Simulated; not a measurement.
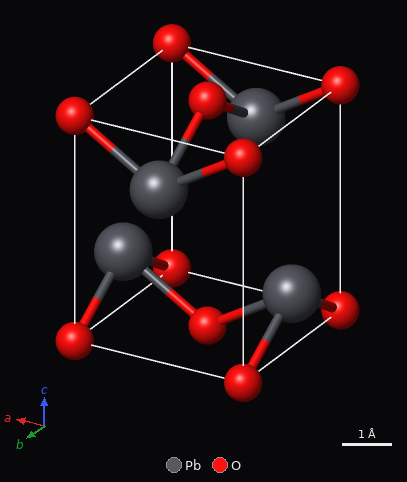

A ball-and-stick rendering, viewed from a general direction. Thin lines show the conventional unit cell, with boundary atoms drawn in all their periodic places.

Edges and angles: a = 3.974 Å, b = 3.974 Å, c = 5.097 Å, α = 90.00°, β = 90.00°, γ = 90.00°.

A stick is drawn for O–Pb up to 2.76 Å (cut-off distances).

Work out the formula from the picture.

PbO. The cell holds 2 Pb, 2 O, counting shared atoms by their share.

What is the Hermann-Mauguin symbol of the space group?

P4/nmm (No. 129), with Pb on 2c and O on 2a.

In how many dimensions do the bonds extend?

The bonds build PbO layers parallel to (001).

Origin of the cell: a measured structure from the Crystallography Open Database. The cell was then strained or its atoms displaced on purpose. The program was used for an electronic-structure calculation on it.

The PBEsol single point behind this (4 atoms in its input) took 10 s (wall time) on one thread of Arm Neoverse V1, with a peak memory of 0.37 GiB. The host was shared, and the program was a development build.
